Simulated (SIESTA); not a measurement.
# A series of single points on I

System: I (4 atoms in the cell).
Method: Kohn-Sham DFT of a periodic cell, LDA, PseudoDojo 0.4 standard, converted to PSML, no spin polarisation (SIESTA 5.4.2).

The 7 runs differ only in the geometry, by an even scaling of the cell at fixed fractional positions. The structure derives from an entry of the Crystallography Open Database.

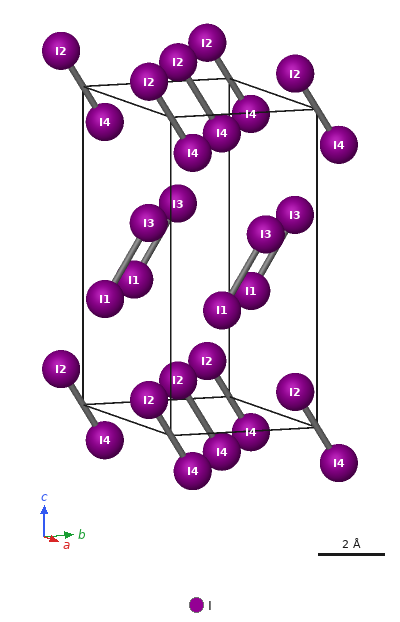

Figure 1. The structure of run 4 (ball-and-stick view of the cell 2 times as large as that of the calculation, set on its symmetry axes, seen slightly off an axis; atoms are numbered from 1 in the order of the input). An atom can appear more than once, as a periodic image.

## Input of run 4
```
SystemName                      I
SystemLabel                     I
NumberOfSpecies                 1
NumberOfAtoms                   4
%block ChemicalSpeciesLabel
  1  53 I
%endblock ChemicalSpeciesLabel

LatticeConstant                 1.0 Ang
%block LatticeVectors
     3.6350350000    -2.3950200000     0.0000000000
     3.6350350000     2.3950200000     0.0000000000
     0.0000000000     0.0000000000     9.7934400000
%endblock LatticeVectors
AtomicCoordinatesFormat         Fractional
%block AtomicCoordinatesAndAtomicSpecies
     0.6493000000     0.3507000000     0.3844000000  1  I
     0.1493000000     0.8507000000     0.1156000000  1  I
     0.3507000000     0.6493000000     0.6156000000  1  I
     0.8507000000     0.1493000000     0.8844000000  1  I
%endblock AtomicCoordinatesAndAtomicSpecies

%block kgrid.MonkhorstPack
    7   0   0  0.0
    0   7   0  0.0
    0   0   3  0.0
%endblock kgrid.MonkhorstPack
XC.Functional                   LDA
XC.Authors                      PW92
PAO.BasisSize                   DZP
PAO.EnergyShift                 0.003 Ry
Mesh.Cutoff                     500 Ry
OccupationFunction              FD
ElectronicTemperature           0.05 eV
MaxSCFIterations                120
SCF.MustConverge                false
SCF.Mixer.Method                Pulay
SCF.Mixer.Weight                0.25
SCF.Mixer.History               8
SCF.DM.Tolerance                5.0e-05
SCF.H.Tolerance                 1.0e-03 eV
WriteForces                     true
Charge.Mulliken                 end
BandLinesScale                  ReciprocalLatticeVectors
%block BandLines
    1    0.000000   0.000000   0.000000  \Gamma
   11    0.358528  -0.358528   0.000000  X
    6    0.000000  -0.500000   0.000000  S
    4    0.000000  -0.500000  -0.500000  R
    6    0.358528  -0.358528  -0.500000  A
   11    0.000000   0.000000  -0.500000  Z
    4    0.000000   0.000000   0.000000  \Gamma
   10   -0.500000  -0.500000   0.000000  Y
    4   -0.358528  -0.641472   0.000000  X1
    4   -0.358528  -0.641472  -0.500000  A1
    4   -0.500000  -0.500000  -0.500000  T
    4   -0.500000  -0.500000   0.000000  Y
    1    0.000000   0.000000  -0.500000  Z
   10   -0.500000  -0.500000  -0.500000  T
%endblock BandLines
```

Command:
```bash
siesta I.fdf > I.out 2>&1
```

Run 5 has the same physical settings and fractional positions; its lattice vectors (Å) are:
```
   3.659109   -2.410882    0.000000
   3.659109    2.410882    0.000000
   0.000000    0.000000    9.858299
```

## Results, with one run withheld

| run | volume per atom (Å³) | free energy per atom, from the lowest run given (meV) | pressure (GPa) | gap on the mesh (eV) |
| --- | --- | --- | --- | --- |
| 1 | 40.073 | 6.54 | 1.33 | 1.23 |
| 2 | 40.926 | 1.47 | 0.61 | 1.18 |
| 3 | 41.778 | 0.00 | −0.03 | 1.13 |
| 4 | 42.631 | 1.72 | −0.59 | 1.08 |
| 5 | 43.483 | ? | ? | ? |
| 6 | 44.336 | 13.32 | −1.54 | 1.00 |
| 7 | 45.189 | 22.58 | −1.93 | 0.96 |

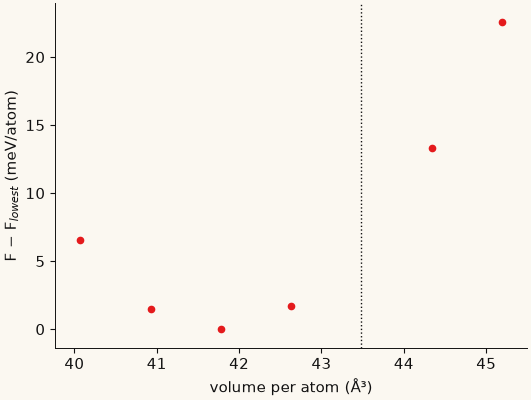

Figure 2. Free energy per atom of the runs given; the dotted line marks run 5.

Fit the runs given and predict run 5.

A cubic polynomial in V^(−2/3) (the Birch–Murnaghan form), fitted to the 6 runs given, misses them by under 0.01 meV per atom. With x = V^(−2/3) − 0.08221 Å⁻², it reads F = 1.0325 − 2267.8 x + 1.2321e+06 x² + 7.2324e+06 x³ (meV per atom). At run 5 it gives 6.27 meV per atom, and the run itself gives 6.27. The slope of the fit gives a pressure −dF/dV of −1.10 GPa there, and the run prints −1.09 GPa. The fit has its minimum at 41.727 Å³ per atom, where V d²F/dV² gives 29.5 GPa. Cell shape and fractional positions are held, so this is the stiffness under even scaling; the relaxed bulk modulus wasn't computed and can be far lower in a crystal of layers, chains or molecules like this one. The gap on the mesh goes, without turning, from 1.23 eV in run 1 to 0.96 eV in run 7; run 5 has 1.04 eV. These are gaps of this functional on this mesh, which can miss the band edges; they aren't the measured gap.

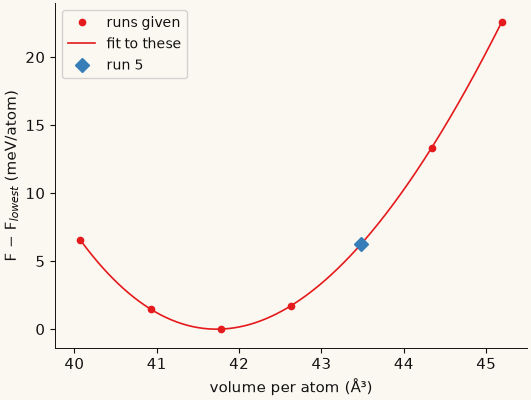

Figure 3. The fit and the withheld run.

## Some lines of the output (run 5)
```
[...]
outcell: Cell volume (Ang**3)        :    173.9335
stepf: Fermi-Dirac step function
siesta: Etot    =     -1414.977441
siesta: FreeEng =     -1414.977442
        iscf     Eharris(eV)        E_KS(eV)     FreeEng(eV)     dDmax    Ef(eV) dHmax(eV)
siesta: E_KS(eV) =            -1415.1977
siesta: E_KS - E_eggbox =     -1415.1977
siesta: Etot    =     -1415.197712
siesta: FreeEng =     -1415.197716
siesta:         Fermi =      -5.081424
siesta: Cell volume =        173.933476 Ang**3
    Orbital volume contribution        =           2.832930 eV
```

Notes: Points of doubt noted for this run: mulliken charges mean little with such far-reaching orbitals. With a small basis of atomic orbitals these values can differ much from converged plane-wave results.

Wall time of the runs with 4 atoms in the input: LDA band structure, 12 s on one thread of Arm Neoverse V2; LDA single point (6 runs), 43 to 50 s each on one thread of Intel Xeon at 2.5 GHz (Skylake/Cascade Lake). Launch command of the longest: `siesta < I.fdf > I.out 2>&1`. Each time covers all that its run computed. The hosts were shared, so the times are rough.
